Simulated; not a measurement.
# From AlGaAs$_{2}$ to AlInAs$_{2}$

System: AlGaAs$_{2}$ (R3m, 4 atoms in the cell).
Method of run A: DFT r2SCAN, scalar-relativistic, plane waves, PAW, no spin polarisation.
System of run B: AlInAs$_{2}$ (4 atoms in the cell).

On run A: The structure derives from a Materials Project entry. On run B: The structure was made by swapping elements on the sites of another compound; it need not be a known phase. It belongs to a series of runs on one base structure; here: Ga -> In on all its sites. Text and figures count atoms from 1; the logs count them from 0 in places.

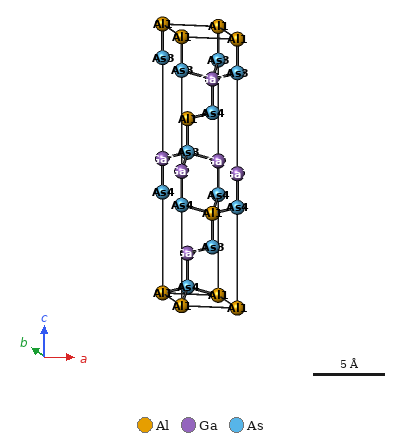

**Figure 1.** The structure as given in the input (ball-and-stick view of the cell 3 times as large as that of the calculation, set on its symmetry axes, seen slightly off an axis; atoms are numbered from 1 in the order of the input). An atom can appear more than once, as a periodic image. Near neighbours in the periodic cell (some may lie outside the picture): Al has 4 As at 2.45 to 2.46 Å; Ga has 4 As at 2.46 Å; As has 1 Al at 2.46 Å and 3 Ga at 2.46 Å; As has 3 Al at 2.45 Å and 1 Ga at 2.46 Å.

### Input file, run A
```yaml
crystal:
  lattice:
    - [2.0056614335, 1.1579691685, 6.5458783057]
    - [-2.0056614335, 1.1579691685, 6.5458783057]
    - [0.0, -2.3159383371, 6.5458783057]
  atoms:
    - { symbol: Al, position: [0.99975888, 0.99975888, 0.99975888] }
    - { symbol: Ga, position: [0.50012895, 0.50012895, 0.50012895] }
    - { symbol: As, position: [0.12484424, 0.12484424, 0.12484424] }
    - { symbol: As, position: [0.62526893, 0.62526893, 0.62526893] }
basis:
  ecutwfc: 500
kpoints:
  mp_grid: { grid: [6, 6, 6] }
hamiltonian:
  xc: r2scan
scf:
  occupations: { method: gaussian, width: 0.1 }
output:
  forces: true
  stress: true
  eigenvalues: true
```

Command:
```bash
dft run input.yaml --threads 2 --pin off --max-ram 5120MiB --backend cpu --events-out ev --progress --plain --runs-dir out
```

Hardware: 2 threads of Oxide Virtual Turin-like (Zen 5), 32 GiB of memory available, shared host.

### Output, shortened to warnings, some set-up lines, iterations and results (run A)
```
Basis set: ecut = 500 eV, 2309 PW (Γ), FFT grids on a1−a3, a2−a3, a3, exchange–correlation on 120×120×216 points (64 copies of the dense FFT grid, shifted against one another)
Symmetry: 6 space group operations
k-points: 32 of 216 (time reversal used)
Initial density: superposition of atomic densities (neutral atoms: chi_scale 0, normalization atom), corrected by the library's trained network
[...]
SCF iter   1: F=—  HF=-14061.947021 eV  |F-HF|=—  |Δ(HF+E_count)|=         —  Δρ=6.17e-3  dr2=2.55e-2  dr2_τ=1.32e-2  ethr=1.77e-3  ⟨swp⟩=6.0  Hψ=3786  notcnv=0
SCF iter   2: F=—  HF=-14061.976022 eV  |F-HF|=—  |Δ(HF+E_count)|=   2.90e-2  Δρ=2.08e-3  dr2=4.81e-3  dr2_τ=5.90e-5  ethr=5.55e-5  ⟨swp⟩=2.0  Hψ=2016  notcnv=0  defer=32
SCF iter   3: F=—  HF=-14061.975307 eV  |F-HF|=—  |Δ(HF+E_count)|=   7.15e-4  Δρ=1.54e-3  dr2=1.82e-3  dr2_τ=1.31e-5  ethr=1.05e-5  ⟨swp⟩=2.0  Hψ=1155  notcnv=0
SCF iter   4: F=—  HF=-14061.975209 eV  |F-HF|=—  |Δ(HF+E_count)|=   9.82e-5  Δρ=2.59e-4  dr2=5.12e-5  dr2_τ=1.88e-6  ethr=3.96e-6  ⟨swp⟩=2.7  Hψ=1486  notcnv=0
SCF iter   5: F=—  HF=-14061.975196 eV  |F-HF|=—  |Δ(HF+E_count)|=   1.35e-5  Δρ=1.30e-4  dr2=1.36e-5  dr2_τ=2.55e-7  ethr=1.11e-7  ⟨swp⟩=2.0  Hψ=1600  notcnv=0
SCF iter   6: F=—  HF=-14061.975201 eV  |F-HF|=—  |Δ(HF+E_count)|=   5.07e-6  Δρ=3.77e-5  dr2=2.19e-6  dr2_τ=2.26e-8  ethr=2.95e-8  ⟨swp⟩=2.5  Hψ=1195  notcnv=0
SCF iter   7: F=—  HF=-14061.975201 eV  |F-HF|=—  |Δ(HF+E_count)|=   6.00e-7  Δρ=1.09e-5  dr2=1.79e-7  dr2_τ=9.04e-10  ethr=4.75e-9  ⟨swp⟩=2.0  Hψ=1061  notcnv=0
SCF iter   8: F=-14061.975201 eV  HF=-14061.975201 eV  |F-HF|=3.87e-9  |Δ(HF+E_count)|=   5.58e-8  Δρ=2.82e-6  dr2=1.01e-8  dr2_τ=1.60e-10  ethr=2.17e-10  ⟨swp⟩=5.2  Hψ=3558  …
SCF 1 converged in 8 iterations: F = -14061.975201 eV  dr2 = 1.01e-8
SCF converged after 8 iterations
Free energy (F): -14061.975201 eV
Harris-Foulkes:  -14061.975201 eV  (|F-HF|=3.87e-9)
Internal energy: -14061.975201 eV  (E = F + TS)
E sigma→0 (E₀):  -14061.975201 eV
Fermi energy:    7.637258 eV
--- Per-component energies (eV) ---
  E_band       = -618.583966
  E_kinetic    = 345.323341
  E_local      = -6401.581653  (includes V_loc(G=0)·N_el)
  E_nonlocal   = -902.888910
  E_hartree    = 3288.571033
  E_xc         = -247.724610
  E_vxc        = -259.426917  (∫ρ·V_xc dr)
  E_paw        = -6173.532375  (= ΣΔE_a)
  E_vpaw       = 9.806145  (= ΣTr[D̂ρ^β])
  E_aug_tail   = -0.000051  (compensation charges beyond the density's cutoff)
  E_vtau       = 13.042287  (kinetic-family band-sum trace: ∫τ·v_τ [+ j·A + Jᵃ·Aᵃ] dr)
  E_ewald      = -3966.513982
  E_core_change = -3.627993  (= ΣΔE_core)
  E_smearing   = -0.000000  (= −TS)
  E_closure    = 0.000000  (closes the sum)
  Σ components = -14061.975201   (vs F -14061.975201, Δ=0.00e0)
--- Forces (eV/Å), atoms counted from 1 ---
  atom   1  Al     0.00000000     0.00000000    -0.02046040
  atom   2  Ga     0.00000000    -0.00000000     0.01337914
  atom   3  As     0.00000000    -0.00000000     0.01152596
  atom   4  As    -0.00000000     0.00000000    -0.00443399
  max |Σ_I F_I| component: 1.07e-5 eV/Å
--- Stress (GPa, compression-positive) ---
        0.087884       0.000000       0.000000
        0.000000       0.087884       0.000000
        0.000000       0.000000       0.039833
  P = ⅓ Tr σ = 0.0719 GPa (0.719 kbar)
```

For run B the input was changed thus:
```diff
-    - [2.0056614335, 1.1579691685, 6.5458783057]
-    - [-2.0056614335, 1.1579691685, 6.5458783057]
-    - [0.0, -2.3159383371, 6.5458783057]
+    - [2.0609580881, 1.1898947069, 6.7300233421]
+    - [-2.0609580881, 1.1898947069, 6.7300233421]
+    - [0.0, -2.3797894139, 6.7300233421]
-    - { symbol: Al, position: [0.99975888, 0.99975888, 0.99975888] }
-    - { symbol: Ga, position: [0.50012895, 0.50012895, 0.50012895] }
-    - { symbol: As, position: [0.12484424, 0.12484424, 0.12484424] }
-    - { symbol: As, position: [0.62526893, 0.62526893, 0.62526893] }
+    - { symbol: Al, position: [0.9997014523, 0.9997014523, 0.9997014523] }
+    - { symbol: In, position: [0.5002093936, 0.5002093936, 0.5002093936] }
+    - { symbol: As, position: [0.1248616694, 0.1248616694, 0.1248616694] }
+    - { symbol: As, position: [0.6252284847, 0.6252284847, 0.6252284847] }
```

Predict how the results change.

The total energies belong to different systems, so their difference says nothing on which is more stable or more accurate. The pressure goes from 0.07 to 2.97 GPa. The largest force goes from 0.020 to 1.390 eV/Å. The volume per atom goes from 22.80 to 24.76 Å³. The SCF takes 7 iterations against 8. The plane waves at Γ go from 2309 to 2503.

### Output, shortened to warnings, some set-up lines, iterations and results (run B)
```
Basis set: ecut = 500 eV, 2503 PW (Γ), FFT grids on a1−a3, a2−a3, a3, exchange–correlation on 128×128×216 points (64 copies of the dense FFT grid, shifted against one another)
Symmetry: 6 space group operations
k-points: 32 of 216 (time reversal used)
Initial density: superposition of atomic densities (neutral atoms: chi_scale 0, normalization atom), corrected by the library's trained network
[...]
SCF iter   1: F=—  HF=-15883.111072 eV  |F-HF|=—  |Δ(HF+E_count)|=         —  Δρ=5.00e-3  dr2=2.66e-2  dr2_τ=1.95e-2  ethr=1.77e-3  ⟨swp⟩=6.4  Hψ=4116  notcnv=0
SCF iter   2: F=—  HF=-15883.138292 eV  |F-HF|=—  |Δ(HF+E_count)|=   2.72e-2  Δρ=2.29e-3  dr2=6.34e-3  dr2_τ=8.40e-5  ethr=5.79e-5  ⟨swp⟩=2.0  Hψ=2016  notcnv=0  defer=32
SCF iter   3: F=—  HF=-15883.137420 eV  |F-HF|=—  |Δ(HF+E_count)|=   8.73e-4  Δρ=8.75e-4  dr2=1.03e-3  dr2_τ=1.33e-5  ethr=1.38e-5  ⟨swp⟩=2.8  Hψ=1519  notcnv=0
SCF iter   4: F=—  HF=-15883.137355 eV  |F-HF|=—  |Δ(HF+E_count)|=   6.50e-5  Δρ=2.39e-4  dr2=5.80e-5  dr2_τ=1.37e-6  ethr=2.23e-6  ⟨swp⟩=2.0  Hψ=1111  notcnv=0
SCF iter   5: F=—  HF=-15883.137367 eV  |F-HF|=—  |Δ(HF+E_count)|=   1.26e-5  Δρ=7.30e-5  dr2=6.77e-6  dr2_τ=1.08e-7  ethr=1.26e-7  ⟨swp⟩=3.0  Hψ=1601  notcnv=0
SCF iter   6: F=—  HF=-15883.137370 eV  |F-HF|=—  |Δ(HF+E_count)|=   2.79e-6  Δρ=1.29e-5  dr2=2.37e-7  dr2_τ=6.85e-9  ethr=1.47e-8  ⟨swp⟩=2.0  Hψ=1180  notcnv=0
SCF iter   7: F=-15883.137370 eV  HF=-15883.137370 eV  |F-HF|=2.96e-8  |Δ(HF+E_count)|=   1.37e-7  Δρ=4.62e-6  dr2=3.85e-8  dr2_τ=2.44e-9  ethr=2.17e-10  ⟨swp⟩=6.3  Hψ=3766  …
SCF 1 converged in 7 iterations: F = -15883.137370 eV  dr2 = 3.85e-8
SCF converged after 7 iterations
Free energy (F): -15883.137370 eV
Harris-Foulkes:  -15883.137370 eV  (|F-HF|=2.96e-8)
Internal energy: -15883.137370 eV  (E = F + TS)
E sigma→0 (E₀):  -15883.137370 eV
Fermi energy:    7.950979 eV
--- Per-component energies (eV) ---
  E_band       = -602.139620
  E_kinetic    = 475.110248
  E_local      = -5641.125852  (includes V_loc(G=0)·N_el)
  E_nonlocal   = -962.329222
  E_hartree    = 2847.436780
  E_xc         = -386.990262
  E_vxc        = -307.637574  (∫ρ·V_xc dr)
  E_paw        = -8354.302178  (= ΣΔE_a)
  E_vpaw       = 121.619264  (= ΣTr[D̂ρ^β])
  E_aug_tail   = -0.000005  (compensation charges beyond the density's cutoff)
  E_vtau       = 17.349557  (kinetic-family band-sum trace: ∫τ·v_τ [+ j·A + Jᵃ·Aᵃ] dr)
  E_ewald      = -3858.927501
  E_core_change = -2.009378  (= ΣΔE_core)
  E_smearing   = -0.000000  (= −TS)
  E_closure    = 0.000000  (closes the sum)
  Σ components = -15883.137370   (vs F -15883.137370, Δ=0.00e0)
--- Forces (eV/Å), atoms counted from 1 ---
  atom   1  Al     0.00000000    -0.00000000     0.18843588
  atom   2  In     0.00000000     0.00000000    -0.14652671
  atom   3  As     0.00000000     0.00000000    -1.38990992
  atom   4  As    -0.00000000    -0.00000000     1.34796765
  max |Σ_I F_I| component: 3.31e-5 eV/Å
--- Stress (GPa, compression-positive) ---
        3.027676       0.000000       0.000000
        0.000000       3.027676       0.000000
        0.000000       0.000000       2.864366
  P = ⅓ Tr σ = 2.9732 GPa (29.732 kbar)
```

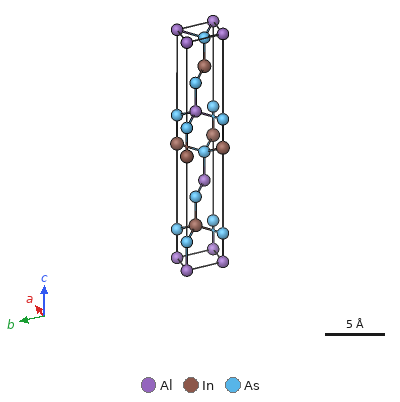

**Figure 2.** The input structure of run B (ball-and-stick view of the cell 3 times as large as that of the calculation, set on its symmetry axes, seen at an oblique angle). An atom can appear more than once, as a periodic image.

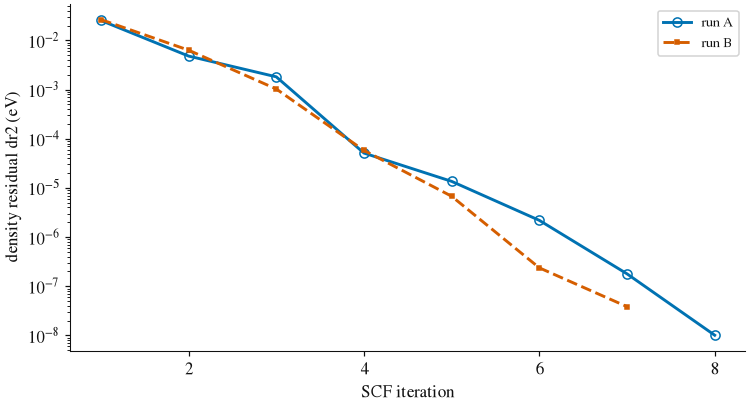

**Figure 3.** Convergence of the two runs: density residual dr2 against the SCF iteration. Run A takes 8 iterations in all, and run B takes 7.

### The two runs side by side

| quantity | run A | run B |
| --- | --- | --- |
| outcome | converged | converged |
| free energy per atom (eV) | −3515.4938 | −3970.7843 |
| gap on the mesh (eV) | 1.34 | 1.35 |
| pressure (GPa) | 0.07 | 2.97 |
| volume per atom (Å³) | 22.80 | 24.76 |
| largest force (eV/Å) | 0.020 | 1.390 |
| SCF iterations | 8 | 7 |
| irreducible k-points | 32 | 32 |
| plane waves at Γ | 2309 | 2503 |
| wall time (shared host) | 5.7 s | 6.5 s |
